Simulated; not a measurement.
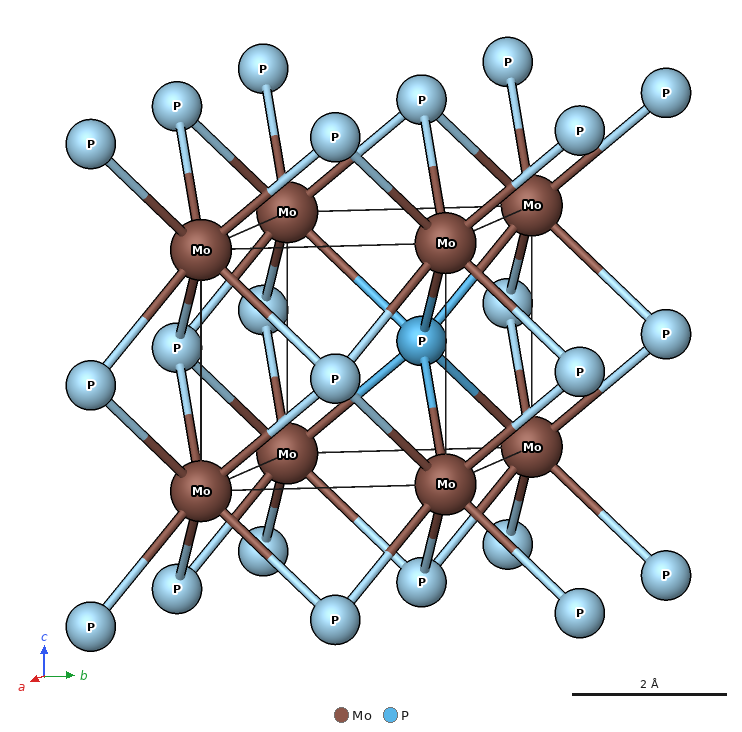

Shown here is a ball-and-stick view of the crystal, taken slightly off an axis. The frame is the conventional unit cell; atoms at its boundary are shown with their periodic copies. Outside the box, the atoms bonded to those within are drawn, in fainter colours. Cell: a = 3.24 Å, b = 3.24 Å, c = 3.20 Å, α = 90.00°, β = 90.00°, γ = 120.00°.

The cell started as a structure as deposited in the Crystallography Open Database. Earlier steps of the study may have refined or changed the cell and positions. It was the input of a calculation with the program.

> Give a description of the structure.

The solid is MoP. It belongs to space group P-6m2 (No. 187) and has a primitive hexagonal lattice. Among the common structure types it is tungsten carbide (WC) type. The cell comprises 1 formula unit: 1 Mo, 1 P. Mo is linked to six P in a trigonal prismatic arrangement at about 2.5 Å. P sits among six Mo in a trigonal prismatic arrangement at about 2.5 Å. Some metal-metal contacts may not be counted. The bonds build a three-dimensional framework.

Level of theory and settings: DFT LDA, scalar-relativistic, plane waves, PAW, 420 eV cutoff, k-point mesh 18×18×14, Gaussian smearing of 0.1 eV, no spin polarisation.

> Metal or not?

No gap: in this calculation bands cross the Fermi level.

> What are the atomic charges by Bader's partition?

Mo +0.68 e; P -0.68 e.

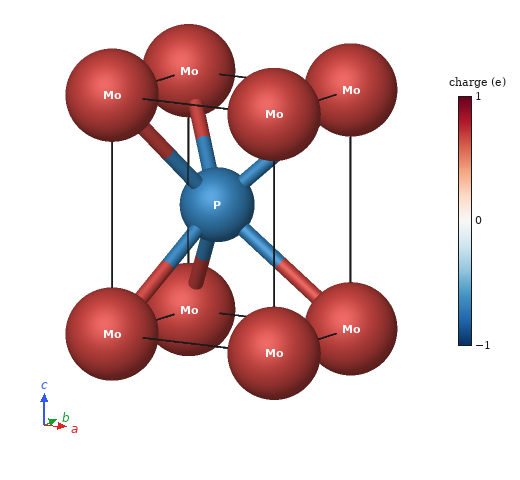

The atoms coloured by those charges. The run's cell of 2 atoms is drawn.

> Does the calculation find this structure at rest?

No. All forces vanish to within 0.01 eV/Å. The pressure is -9.7 GPa, so the cell would contract.

Cost: the LDA single point behind this (2 atoms in its input) took 54 s (wall time) on one thread of Arm Neoverse V1, with a peak memory of 0.47 GiB. Launch command: `dft run input.yaml --threads 1 --pin off --max-ram 2560MiB --backend cpu --events-out ev --progress --plain --runs-dir out`. The host was shared with other jobs. The program was a development build.
